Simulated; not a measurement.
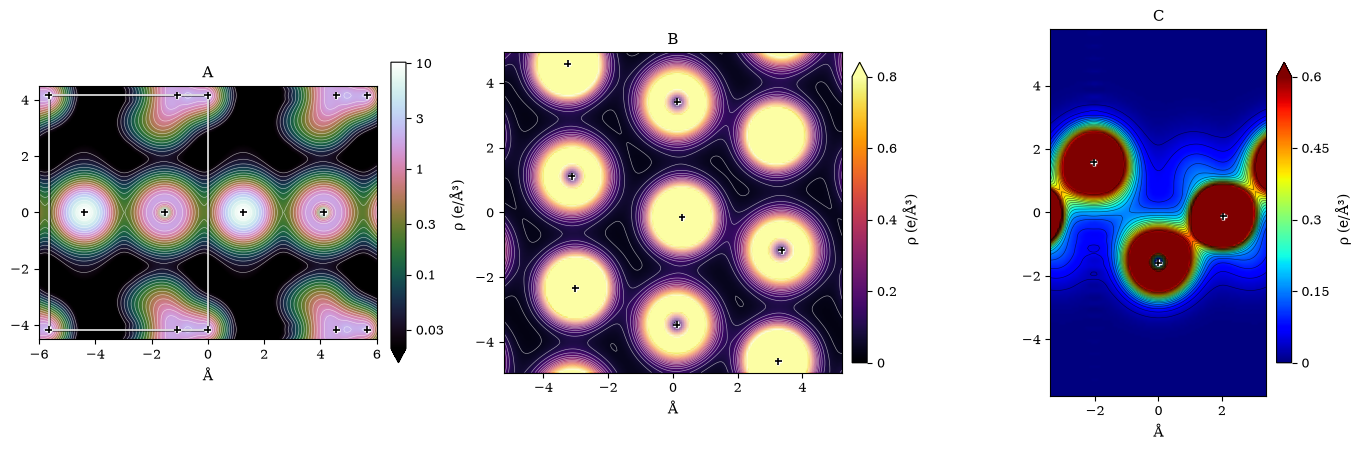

The valence electron density of 3 systems, each on a plane through atoms (crosses mark nuclei in the plane).

Level of theory: DFT PBE+D3(BJ), scalar-relativistic, plane waves, PAW.

System 1: HfSeS (slab), the (110) plane of the calculation cell, a cut from vacuum to vacuum. Changed on purpose from its base cell (biaxial strain -0.040, atoms relaxed).

```yaml
crystal:
  lattice:
    - [3.52837, 0.00000, 0.00000]
    - [-1.76418, 3.05565, 0.00000]
    - [0.00000, 0.00000, 32.07956]
  atoms:
    - { symbol: S, position: [0.33333, 0.66667, 0.45071] }
    - { symbol: Hf, position: [0.66667, 0.33333, 0.49648] }
    - { symbol: Se, position: [0.00000, 0.00000, 0.54925] }
```

System 2: Tl$_{11}$Br$_{12}$ (cell charge −1, with a compensating background) (cell with a defect), the (010) plane of the calculation cell. 

```
CELL_PARAMETERS angstrom
7.95839 3.97920 3.97920
3.97920 -3.97920 7.95839
7.95839 -3.97920 -3.97920
ATOMIC_POSITIONS crystal
Tl 0.49796 0.98255 0.49420
Tl 0.57052 0.33474 0.25242
Tl 0.29167 0.16667 0.12500
Tl 0.41376 0.63055 0.76307
Tl 0.74646 0.00532 0.74688
Tl 0.83687 0.32801 0.50312
Tl 0.93351 0.65921 0.24754
Tl 0.64982 0.67412 0.00246
Tl 0.01281 0.99859 0.99758
Tl 0.08537 0.35078 0.75580
Tl 0.16957 0.70278 0.48693
Br 0.38338 0.98467 0.84866
Br 0.65986 0.98174 0.12046
Br 0.70809 0.33053 0.87679
Br 0.46503 0.32413 0.62356
Br 0.54045 0.66661 0.37489
Br 0.87524 0.00280 0.37321
Br 0.92347 0.35160 0.12954
Br 0.04289 0.66673 0.87511
Br 0.79167 0.66667 0.62500
Br 0.11830 0.00921 0.62644
Br 0.19996 0.34866 0.40134
Br 0.29167 0.66667 0.12500
```

System 3: H$_{5}$PbCN$_{2}$Cl$_{3}$, the (11̄0) plane of the conventional cell. Space group Pmm2; a cell that goes back to a database of computed crystals (as listed there, or changed since), not necessarily the ambient phase.

```yaml
crystal:
  lattice:
    - [5.82800, 0.00000, 0.00000]
    - [0.00000, 5.93122, 0.00000]
    - [0.00000, 0.00000, 5.65675]
  atoms:
    - { symbol: H, position: [0.50000, 0.71996, 0.24952] }
    - { symbol: H, position: [0.50000, 0.28004, 0.24952] }
    - { symbol: H, position: [0.50000, 0.50000, 0.72538] }
    - { symbol: H, position: [0.50000, 0.16679, 0.53579] }
    - { symbol: H, position: [0.50000, 0.83321, 0.53579] }
    - { symbol: Pb, position: [0.00000, 0.00000, 0.94862] }
    - { symbol: C, position: [0.50000, 0.50000, 0.53277] }
    - { symbol: N, position: [0.50000, 0.30370, 0.42804] }
    - { symbol: N, position: [0.50000, 0.69630, 0.42804] }
    - { symbol: Cl, position: [0.00000, 0.50000, 0.96090] }
    - { symbol: Cl, position: [0.00000, 0.00000, 0.45298] }
    - { symbol: Cl, position: [0.50000, 0.00000, 0.92115] }
```

Q: Match each panel to its system.

A: Panel A is system 3, H$_{5}$PbCN$_{2}$Cl$_{3}$: the plane holds H, Pb, C and Cl. C–H (1.09 Å): the density is about 2.1 e/Å³ at the midpoint. Panel B is system 2, Tl$_{11}$Br$_{12}$: the plane holds Tl and Br. Tl–Br (3.26 Å): ρ is about 0.13 e/Å³ halfway. Panel C is system 1, HfSeS: the plane holds S, Hf and Se. Hf–S (2.51 Å): ρ at the midpoint is about 0.49 e/Å³.

Wall-clock times: PBE+D3(BJ) cell relaxation (12 atoms), 37 s on 2 threads; PBE+D3(BJ) relaxation (2 runs, 3 to 23 atoms), 53 s to 3.7 min each on 1 to 4 threads. They ran on Intel Xeon 6975P-C (Granite Rapids) or Intel Xeon Platinum 8488C (Sapphire Rapids), where recorded. Launch command of the longest: `dft run input.yaml --threads 4 --pin off --max-ram 9216MiB --backend cpu --events-out ev --progress --plain --runs-dir out`. The times give a sense of scale, and aren't a controlled comparison. Some hosts were shared with other jobs. The program was a development build.
